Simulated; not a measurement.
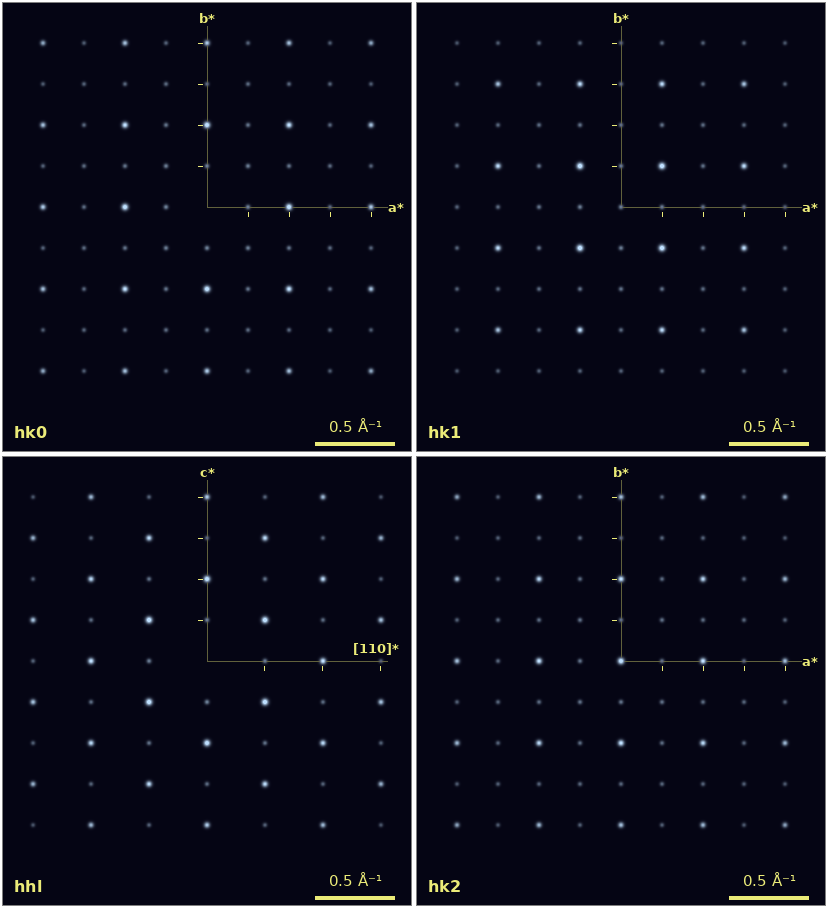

Four undistorted layers of reciprocal space, calculated for a single crystal (X-rays, kinematic |F|², B = 0.5 Å²). Tick marks count the reciprocal lattice steps of the conventional cell along each axis.

**Read the reciprocal cell and give the direct cell.**

a* = 0.262, b* = 0.262, c* = 0.262 Å⁻¹; the cell is cubic with a = 3.81 Å.

**List the systematic absences.**

Reflections are present only under these conditions. hkl: no condition; hk0: no condition; hhl: no condition; h00: no condition. The lattice is primitive (P).

**Which space groups fit?**

The intensities have Laue symmetry m-3m (the hk0 layer shows 4mm, hk1 shows 4mm). With these conditions the candidates are P432 (No. 207), P-43m (No. 215), Pm-3m (No. 221). Diffraction geometry alone does not choose among them; the structure has Pm-3m. The compound is Mn3Rh. Structure: the input geometry of an electronic-structure calculation (not necessarily at equilibrium).

Time and hardware: the calculation behind this (4 atoms in its input) took 8 s on 2 threads (processor not recorded). The program was a development build.
